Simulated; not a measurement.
Consider this structure.

```
Al As Ga
1.0
     4.04732    0.00000    0.00000
    -2.02366    3.50508    0.00000
     0.00000    0.00000   19.98978
Al As Ga
2 6 4
Cartesian
  0.0000 2.3367 0.0068
  2.0237 1.1684 3.3255
  0.0000 2.3367 2.4965
  2.0237 1.1684 5.8164
  0.0000 2.3367 9.1590
  2.0237 1.1684 12.4957
  0.0000 2.3367 15.8334
  2.0237 1.1684 19.1722
  0.0000 2.3367 6.6639
  2.0237 1.1684 9.9990
  0.0000 2.3367 13.3366
  2.0237 1.1684 16.6761
```

Q: Characterise the structure given above.

A: Formula: AlGa2As3. The symmetry is that of P3m1 (No. 156), on a primitive hexagonal lattice. In the cell are 2 Al, 4 Ga, 6 As, which makes 2 formula units. The polyhedra are AlAs4 tetrahedra and GaAs4 tetrahedra; they share corners. The Al atoms are each bonded to four As in a tetrahedral arrangement at 2.48 to 2.49 Å. Ga is linked to four As in a tetrahedral arrangement at 2.48 to 2.50 Å. Counting contacts within bonding distance, the coordination numbers are As 4. The bonds build a three-dimensional framework.

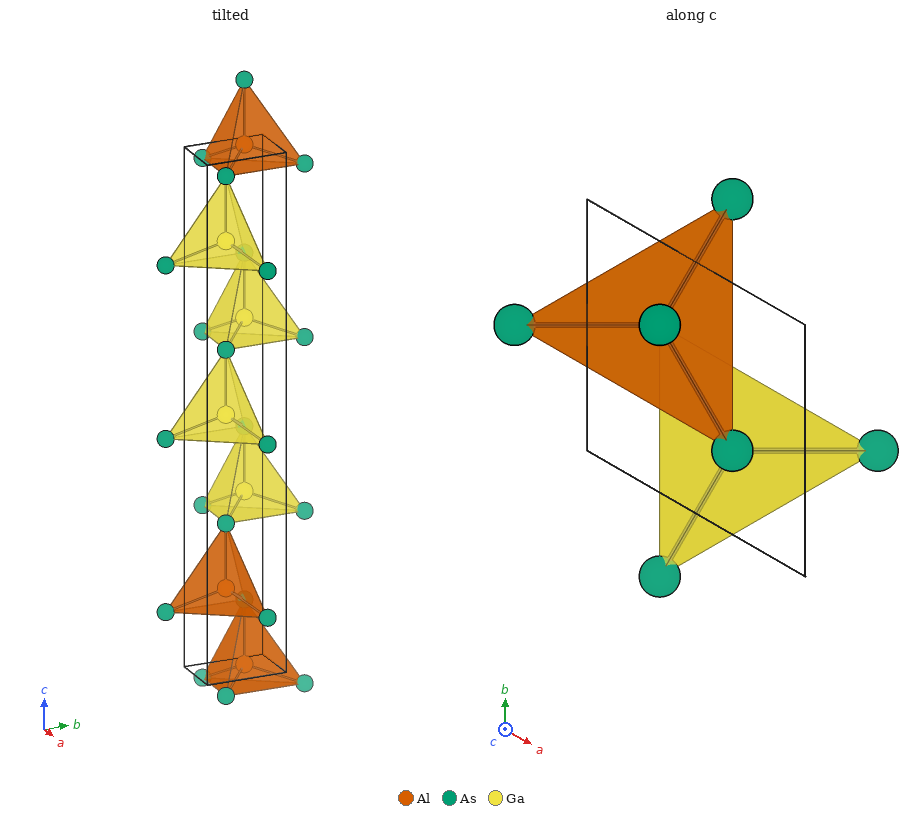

Polyhedral drawing of the structure, looking slightly off an axis and along the c axis. The edges of the conventional unit cell are marked. Some atoms of the next cells are drawn as well.

Origin of the cell: a structure based on an entry of the Materials Project. What is shown is the relaxed result from DFT PBE, scalar-relativistic, plane waves, PAW.

Run time: the PBE cell relaxation behind this (12 atoms in its input) took 3.7 min on 2 threads of Arm Neoverse V1, with a peak memory of 1 GiB. The command was `dft run input.yaml --threads 2 --pin off --max-ram 5120MiB --backend cpu --events-out ev --progress --plain --runs-dir out`. The host was shared with other jobs. The program was a development build.
